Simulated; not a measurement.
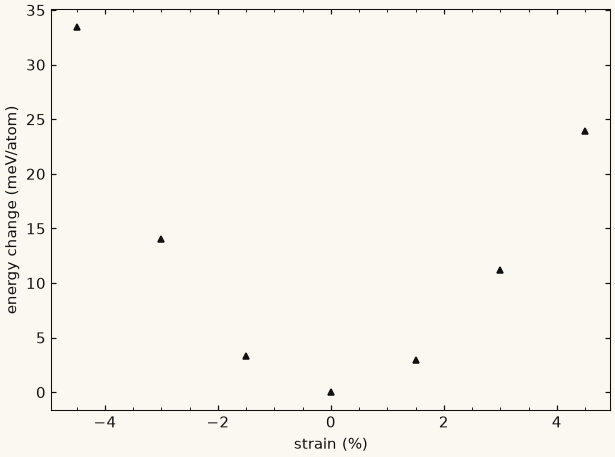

The plot gives the computed energy change against strain for SrZrO₃, space group Pm-3m (No. 221).

Starting cell:
```
CELL_PARAMETERS angstrom
4.14736 0.00000 0.00000
0.00000 4.14736 0.00000
0.00000 0.00000 4.14736
ATOMIC_POSITIONS crystal
Sr 0.50000 0.50000 0.50000
Zr 0.00000 0.00000 0.00000
O 0.00000 0.50000 0.00000
O 0.00000 0.00000 0.50000
O 0.50000 0.00000 0.00000
```

Calculation: energy, stress and cell of a relaxed crystal along a series of strains, atoms and what the cell freedom names relaxed within the symmetry; stress is positive in compression; plane waves with PAW datasets, Γ-centred k mesh; energies extrapolated to zero smearing. Level: r2SCAN, no spin polarisation.

```json
{"setting": "wave cutoff", "value": "500 eV"}
{"setting": "k mesh", "value": "6×6×6"}
{"setting": "occupations", "value": "Gaussian"}
{"setting": "smearing width", "value": "0.02 eV"}
{"setting": "strain kind", "value": "uniaxial along c"}
{"setting": "cell freedom", "value": "lengths a and b free, angles held"}
```

From this curve and the settings, what does the calculation give for the band gap, volume change and c/a at the same points?

The band gap stays open and runs from 3.803 eV at strain −4.5 % to 3.717 eV at 4.5 %, with its largest value, 3.904 eV, at 0.0 %. The volume change rises from −2.78 % at strain −4.5 % to 2.87 % at 4.5 %. The c/a rises from 0.9465 at strain −4.5 % to 1.0533 at 4.5 %.

```tsv
strain (%)	band gap (eV)	volume change (%)	c/a
-4.5	3.803	-2.78	0.9465
-3.0	3.834	-1.86	0.9644
-1.5	3.868	-0.93	0.9822
0.0	3.904	0.00	1.0000
1.5	3.837	0.95	1.0178
3.0	3.775	1.90	1.0355
4.5	3.717	2.87	1.0533
```

Wall time of the runs with 5 atoms in the input: r2SCAN single point, 3.3 s on one thread of Intel Xeon 6975P-C (Granite Rapids); r2SCAN cell relaxation (6 runs), 39 to 44 s each on one thread of Intel Xeon Platinum 8259CL (Skylake/Cascade Lake). Launch command: `dft run input.yaml --threads 1 --pin off --max-ram 2560MiB --backend cpu --events-out ev --progress --plain --runs-dir out`. This isn't a like-for-like benchmark. The hosts were shared, so the times are rough. The program was a development build.
